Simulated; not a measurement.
## Band-structure calculation, with input and output: TlIO3 (part 2 of 2)

Continued. System: TlIO3 (5 atoms in the cell). Method: DFT, HSE06, plane waves, PAW, no spin polarisation; cutoff 420 eV, 4×4×4 k-mesh, fixed occupations. The structure derives from a Materials Project entry. The geometry comes from this level: r2scan-rvv10 (a point of a series of strains).

Geometry of the input (Å; fractional positions):
```
3.1291  1.8066  2.6209
-3.1291  1.8066  2.6209
0.0000  -3.6132  2.6209
Tl 0.0045  0.0045  0.0045
I  0.5013  0.5013  0.5013
O  0.9070  0.4625  0.4625
O  0.4625  0.9070  0.4625
O  0.4625  0.4625  0.9070
```

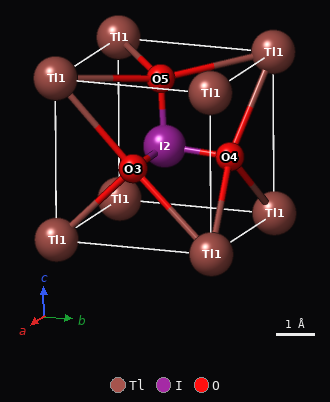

The structure as given in the input (ball-and-stick view of the cell of the calculation, seen slightly off an axis; atoms are numbered from 1 in the order of the input). An atom can appear more than once, as a periodic image.

The program's output, continued:
```
SCF iter   1: F=—  HF=-20661.234045 eV  |F-HF|=—  |Δ(HF+E_count)|=         —  Δρ=9.78e-5  dr2=3.71e-6  ethr=2.06e-6  ⟨swp⟩=3.4  Hψ=858  notcnv=0
preconditioner: auto → none  [insulator: Δε(μ)=3.672 eV  Ē_g=14.699 eV  n_scr=26 (ndim 8)  ℏωp=24.3 eV  f_vac=0.033]
SCF iter   2: F=—  HF=-20661.234048 eV  |F-HF|=—  |Δ(HF+E_count)|=   2.67e-6  Δρ=4.02e-5  dr2=7.03e-7  ethr=7.15e-9  ⟨swp⟩=5.2  Hψ=1335  notcnv=0  defer=2
SCF iter   3: F=—  HF=-20661.234047 eV  |F-HF|=—  |Δ(HF+E_count)|=   1.97e-7  Δρ=1.52e-5  dr2=7.54e-8  ethr=1.29e-9  ⟨swp⟩=3.0  Hψ=875  notcnv=0
SCF iter   4: F=—  HF=-20661.234048 eV  |F-HF|=—  |Δ(HF+E_count)|=   1.76e-7  Δρ=7.71e-6  dr2=2.98e-8  ethr=1.30e-10  ⟨swp⟩=6.1  Hψ=1196  notcnv=0  defer=7
SCF iter   5: F=-20661.234048 eV  HF=-20661.234048 eV  |F-HF|=7.28e-12  |Δ(HF+E_count)|=   7.86e-9  Δρ=1.06e-6  dr2=7.01e-10  ethr=6.04e-11  ⟨swp⟩=3.1  Hψ=969  notcnv=0
SCF 3 converged in 5 iterations: F = -20661.234048 eV  dr2 = 7.01e-10
  Residual-converged pass: ⟨swp⟩=4.0  Hψ=1111  notcnv=0  max |occ|·‖R‖ = 7.0e-7 eV (tolerance 7.0e-7 eV)  dr2=6.88e-10  dr2_onsite=4.26e-11  max |Δocc| = 0.0e0
hybrid outer 2: dexx = +2.715e-6 eV, tail = 5.72e-8 eV, Δε = 1.71e-3 eV (about 5.59e-5 eV left of the loop's levels), ΔF = 1.69e-2 eV/Å (tail 2.52e-3)
Exchange kernel: α = 0.2500, screened, ω = 0.2079 Å⁻¹, Wigner–Seitz truncation, v(0) = 1042.0165 eV·Å³, q-mesh 4×4×4, nearest image of the exchange supercell L = 17.85 Å, pair-density grid 24×24×24, without the augmentation charges, whose exchange is taken in its separable form by FFT convolution over the k-point mesh (sized by the pseudopotential files, 30×30×30 at the most), smooth part of the exact exchange by density-matrix convolution
Frozen-core exchange: fock
SCF iter   1: F=—  HF=-20661.234048 eV  |F-HF|=—  |Δ(HF+E_count)|=         —  Δρ=3.80e-6  dr2=3.39e-9  ethr=5.95e-10  ⟨swp⟩=6.5  Hψ=972  notcnv=0
SCF iter   2: F=-20661.234048 eV  HF=-20661.234048 eV  |F-HF|=7.28e-12  |Δ(HF+E_count)|=  7.93e-10  Δρ=8.61e-7  dr2=3.73e-10  ethr=6.45e-12  ⟨swp⟩=3.8  Hψ=1079  notcnv=0
SCF 4 converged in 2 iterations: F = -20661.234048 eV  dr2 = 3.73e-10
  Residual-converged pass: ⟨swp⟩=3.0  Hψ=921  notcnv=0  max |occ|·‖R‖ = 7.6e-7 eV (tolerance 8.2e-7 eV)  dr2=3.72e-10  dr2_onsite=3.27e-11  max |Δocc| = 0.0e0
hybrid outer 3: dexx = +2.047e-9 eV, tail = 8.57e-10 eV, Δε = 4.17e-5 eV (about 7.46e-6 eV left of the loop's levels), ΔF = 9.23e-5 eV/Å (tail 3.09e-4)
the search or the solves at the SCF's close seem to have found levels that the self-consistency loop had missed (the run counts 1). By its estimate they hold under 1e-12 electrons; where the run keeps them, the occupations were computed again with them
NSCF: frozen V_eff on 8 k-points
hybrid SCF converged: 3 outer / 14 inner (+3 warm-up), last move |dexx| = 2.05e-9 eV, tail = 8.57e-10 eV
Stability not checked: this state was not tested for a lower state beside it, because the functional holds exact exchange (a hybrid, or Hartree-Fock), whose exchange loop this test does not read (fock_operator; see scf.lower_state_search)
Free energy (F): -20661.234048 eV
Frozen-core exchange: fock
Harris-Foulkes:  -20661.234048 eV  (|F-HF|=7.28e-12)
Internal energy: -20661.234048 eV  (E = F + TS)
E sigma→0 (E₀):  -20661.234048 eV
Fermi energy:    5.846624 eV
--- Per-component energies (eV) ---
  E_band       = -521.962084
  E_kinetic    = 1051.421103
  E_local      = -4065.601973  (includes V_loc(G=0)·N_el)
  E_nonlocal   = 366.162085
  E_hartree    = 1782.660490
  E_xc         = -465.226797
  E_vxc        = -441.709808  (∫ρ·V_xc dr)
  E_exx        = -135.640332  (= α·E_x^exact, valence–valence)
  E_paw        = -15438.377679  (= ΣΔE_a)
  E_vpaw       = -726.281315  (= ΣTr[D̂ρ^β])
  E_aug_tail   = 0.007408  (compensation charges beyond the density's cutoff)
  E_ewald      = -3756.704781
  E_core_change = 0.066428  (= ΣΔE_core)
  E_smearing   = -0.000000  (= −TS)
  E_closure    = 0.000000  (closes the sum)
  Σ components = -20661.234048   (vs F -20661.234048, Δ=0.00e0)
--- Forces (eV/Å), atoms counted from 1 ---
  atom   1  Tl     0.00000000     0.00000000     0.00180254
  atom   2  I      0.00000000     0.00000000     0.71555344
  atom   3  O     -0.40318204    -0.23277726    -0.23910370
  atom   4  O      0.40318204    -0.23277726    -0.23910370
  atom   5  O     -0.00000000     0.46555452    -0.23910370
  max |Σ_I F_I| component: 4.49e-5 eV/Å
--- Stress (GPa, compression-positive) ---
        0.391439       0.000000       0.000000
        0.000000       0.391439       0.000000
        0.000000       0.000000       1.019145
  P = ⅓ Tr σ = 0.6007 GPa (6.007 kbar)
--- Band table (eV; the first three rows and the last of 13) ---
  k-point 0: bands = ["-43.7232", "-43.7232", "-43.5758", "-43.5758", "-43.5116", "-16.3230", "-13.2110", "-13.2110", "-4.3359", "-4.3359", "-4.3213", "-4.2985", "-4.2985", "-4.2784", "-1.0400", "-1.0400", "-0.9701", "2.9819", "3.6402", "3.6402", "3.8036", "3.8036", "3.9814", "4.1405", "13.7181", "14.0563", "14.0563", "14.5584", "14.5584"]
  k-point 1: bands = ["-43.7232", "-43.7231", "-43.5759", "-43.5757", "-43.5116", "-16.2202", "-13.3654", "-13.2071", "-4.9025", "-4.3465", "-4.3224", "-4.3064", "-4.2951", "-4.2812", "-1.1362", "-0.9577", "0.2961", "2.4344", "3.3388", "3.5858", "3.9373", "4.0036", "4.1672", "4.8804", "12.2261", "12.9564", "13.8024", "13.8314", "14.2985"]
  k-point 2: bands = ["-43.7232", "-43.7229", "-43.5760", "-43.5756", "-43.5117", "-16.1050", "-13.5336", "-13.2033", "-5.2903", "-4.3465", "-4.3454", "-4.3254", "-4.2937", "-4.2590", "-0.9980", "-0.8689", "0.8044", "2.4901", "3.1142", "3.5976", "4.0136", "4.1696", "4.3700", "5.6493", "10.9128", "11.3657", "13.5996", "13.6649", "14.1348"]
  k-point 12: bands = ["-43.7229", "-43.7229", "-43.5758", "-43.5758", "-43.5120", "-15.7015", "-13.5779", "-13.5779", "-7.2397", "-4.2921", "-4.2921", "-4.2625", "-4.2561", "-4.2561", "0.8772", "1.2633", "1.2633", "2.4204", "2.4204", "3.5563", "4.4172", "4.4172", "4.7306", "5.8466", "9.5182", "9.5182", "10.8868", "13.3181", "13.3181"]
```

File bands.tsv:
```
# k_distance	band_0	band_1	band_2	band_3	band_4	band_5	band_6	band_7	band_8	band_9	band_10	band_11	band_12	band_13	band_14	band_15	band_16	band_17	band_18	band_19	band_20	band_21	band_22	band_23	band_24	band_25	band_26	band_27	band_28
# fermi_ev = 5.846624
# lock_threshold_ev = 1e-6
# [0, 0, 0] at k_distance = 0.000000
# [0.5, 0.5, 0.5] at k_distance = 1.198685
# [0.5165715002, 0.4834284998, 0.5] at k_distance = 1.231960
# [0.5, -0.4834284998, 0.4834284998] at k_distance = 2.592952
# [0.5, 0, 0] at k_distance = 3.563673
# [0.4917142499, -0.4917142499, 0] at k_distance = 4.255934
# [0.5082857501, 0, 0.4917142499] at k_distance = 5.226513
# [0.5, 0, 0.5] at k_distance = 5.243151
# levels_relative_to = fermi_ev
# free_energy_ev = -20661.234048
# largest_residual_norms_ev = 6.951e-5 7.103e-5 6.478e-5 6.478e-5 6.796e-5 3.428e-4 3.278e-4 4.161e-4 5.029e-4 2.676e-4 3.296e-4 3.769e-4 4.585e-4 3.329e-4 6.560e-4 1.096e-3 1.060e-3 1.121e-3 1.398e-3 1.852e-3 2.061e-3 1.844e-3 1.906e-3 3.228e-3 1.875e-3 2.338e-3 1.698e-3 1.517e-3 1.183e-3
0.000000	-49.569829	-49.569829	-49.422424	-49.422424	-49.358202	-22.169669	-19.057582	-19.057582	-10.182495	-10.182495	-10.167929	-10.145138	-10.145138	-10.124981	-6.886660	-6.886660	-6.816695	-2.864752	-2.206386	-2.206386	-2.043061	-2.043061	-1.865178	-1.706081	7.871493	8.209698	8.209698	8.711736	8.711736
1.198685	-49.569518	-49.569518	-49.422417	-49.422417	-49.358674	-21.548123	-19.424546	-19.424546	-13.086306	-10.138717	-10.138717	-10.109112	-10.102741	-10.102741	-4.969434	-4.583347	-4.583347	-3.426175	-3.426175	-2.290296	-1.429440	-1.429440	-1.116071	0.000000	3.671594	3.671594	5.040155	7.471516	7.471516
1.231960	-49.569516	-49.569514	-49.422416	-49.422416	-49.358670	-21.549279	-19.424256	-19.423821	-13.081967	-10.139023	-10.138881	-10.109388	-10.102858	-10.102817	-4.971700	-4.587978	-4.583430	-3.433870	-3.426882	-2.279661	-1.436350	-1.430765	-1.117575	-0.002257	3.678975	3.684753	5.048372	7.467604	7.469282
2.592952	-49.569516	-49.569514	-49.422416	-49.422416	-49.358670	-21.549279	-19.424256	-19.423821	-13.081967	-10.139023	-10.138881	-10.109388	-10.102858	-10.102817	-4.971700	-4.587978	-4.583430	-3.433870	-3.426882	-2.279661	-1.436350	-1.430765	-1.117575	-0.002257	3.678975	3.684753	5.048372	7.467604	7.469282
3.563673	-49.569865	-49.569562	-49.422618	-49.422228	-49.358343	-21.951667	-19.380180	-19.049893	-11.136903	-10.193088	-10.191979	-10.171995	-10.140306	-10.105587	-6.844605	-6.715568	-5.042234	-3.356498	-2.732376	-2.249035	-1.833069	-1.676987	-1.476638	-0.197333	5.066212	5.519068	7.752988	7.818278	8.288152
4.255934	-49.569787	-49.569437	-49.422622	-49.422210	-49.358482	-21.746565	-19.431521	-19.242819	-12.099956	-10.175822	-10.168557	-10.167379	-10.157567	-10.105736	-6.674848	-5.184099	-4.450897	-3.686149	-2.895219	-2.170738	-2.068780	-1.234809	-0.915259	-0.251346	4.417721	5.121653	6.709190	6.869862	7.388396
5.226513	-49.569787	-49.569437	-49.422622	-49.422210	-49.358482	-21.746565	-19.431521	-19.242819	-12.099956	-10.175822	-10.168557	-10.167379	-10.157567	-10.105736	-6.674848	-5.184099	-4.450897	-3.686149	-2.895219	-2.170738	-2.068780	-1.234809	-0.915259	-0.251346	4.417721	5.121653	6.709190	6.869862	7.388396
5.243151	-49.569787	-49.569437	-49.422622	-49.422209	-49.358483	-21.746264	-19.431672	-19.243016	-12.100977	-10.175708	-10.168592	-10.167392	-10.157623	-10.105707	-6.674630	-5.183638	-4.450716	-3.682543	-2.897221	-2.170986	-2.068204	-1.232839	-0.918087	-0.248982	4.415214	5.118908	6.710916	6.868607	7.387567
```

File rho_z.tsv:
```
# z_ang	rho[e/angstrom^3]
# format = dft-planar-average/11
# lattice	3.129086266	1.806578798	2.620866235
# lattice	-3.129086266	1.806578798	2.620866235
# lattice	0.000000000	-3.613157597	2.620866235
# sites	5
# site	81	0.000000000	0.000000000	0.035496498
# site	53	0.000000000	0.000000000	3.941199188
# site	8	1.391027927	0.803110348	4.801233795
# site	8	-1.391027927	0.803110348	4.801233795
# site	8	0.000000000	-1.606220696	4.801233795
0.000000	7.008329e-1
0.148787	6.071002e-1
0.297574	4.904417e-1
0.446361	3.722772e-1
0.595148	2.689654e-1
0.743936	1.923761e-1
0.892723	1.489867e-1
1.041510	1.404659e-1
1.190297	1.678422e-1
1.339084	2.373980e-1
1.487871	3.605452e-1
1.636658	5.720781e-1
1.785445	8.804145e-1
1.934233	1.195741e0
2.083020	1.400424e0
2.231807	1.414748e0
2.380594	1.216453e0
2.529381	8.810517e-1
2.678168	5.465790e-1
2.826955	3.164507e-1
2.975742	2.079481e-1
3.124530	1.708858e-1
3.273317	1.691169e-1
3.422104	2.010201e-1
3.570891	2.726405e-1
3.719678	3.868165e-1
3.868465	5.286977e-1
4.017252	6.611074e-1
4.166039	7.396814e-1
4.314827	7.500529e-1
```

File v_z.tsv:
```
# z_ang	v_es[eV]	v_tot[eV]
# format = dft-planar-average/11
# xc	hse06
# density_cutoff_ev	1680
# datasets	Tl=:simpson_from_first_knot:soft:fock:shift=0	I=:simpson_from_first_knot:soft:fock:shift=0	O=:simpson_from_first_knot:soft:fock:shift=0
# lattice	3.129086266	1.806578798	2.620866235
# lattice	-3.129086266	1.806578798	2.620866235
# lattice	0.000000000	-3.613157597	2.620866235
# sites	5
# site	81	0.000000000	0.000000000	0.035496498
# site	53	0.000000000	0.000000000	3.941199188
# site	8	1.391027927	0.803110348	4.801233795
# site	8	-1.391027927	0.803110348	4.801233795
# site	8	0.000000000	-1.606220696	4.801233795
0.000000	2.670246e0	-6.030203e0
0.148787	3.560971e0	-4.784891e0
0.297574	4.518696e0	-3.341451e0
0.446361	5.359102e0	-1.961064e0
0.595148	6.417064e0	-4.225536e-1
0.743936	7.647729e0	1.056022e0
0.892723	8.705047e0	2.320626e0
1.041510	9.193324e0	2.720655e0
1.190297	8.958465e0	2.066018e0
1.339084	8.060591e0	5.711149e-1
1.487871	6.139701e0	-2.082008e0
1.636658	3.888649e0	-5.041970e0
1.785445	2.171303e0	-7.351489e0
1.934233	1.137644e0	-8.757775e0
2.083020	1.000135e0	-9.057108e0
2.231807	1.614739e0	-8.353707e0
2.380594	2.716809e0	-6.914529e0
2.529381	4.016506e0	-5.040526e0
2.678168	5.530792e0	-2.811936e0
2.826955	6.624005e0	-9.596411e-1
2.975742	7.400808e0	4.144286e-1
3.124530	8.320514e0	1.677434e0
3.273317	9.029034e0	2.498762e0
3.422104	8.936951e0	2.266507e0
3.570891	7.781408e0	7.240100e-1
3.719678	6.053949e0	-1.510629e0
3.868465	4.220965e0	-3.878338e0
4.017252	2.850011e0	-5.694503e0
4.166039	2.162649e0	-6.653739e0
4.314827	2.168771e0	-6.696202e0
```

Key numbers:

```tsv
quantity	value
outcome	converged
space group (tolerance 0.01 Å)	R3m (160)
electrons treated	48
free energy	−20661.2340 eV
Fermi energy	5.847 eV
gap on the k-point mesh	3.67 eV
pressure	0.60 GPa
largest force (length of the vector)	0.716 eV/Å
hardware	4 threads of Arm Neoverse V1, 24 GiB of memory available, shared host
wall time	58 s (CPU time 3.5 min)
peak memory	1.7 GiB
```

Warnings of the run: the exchange loop's threshold is looser than advised for the stress; the SCF threshold is looser than advised for the printed stress. Spin–orbit coupling is left out, which matters for Tl.
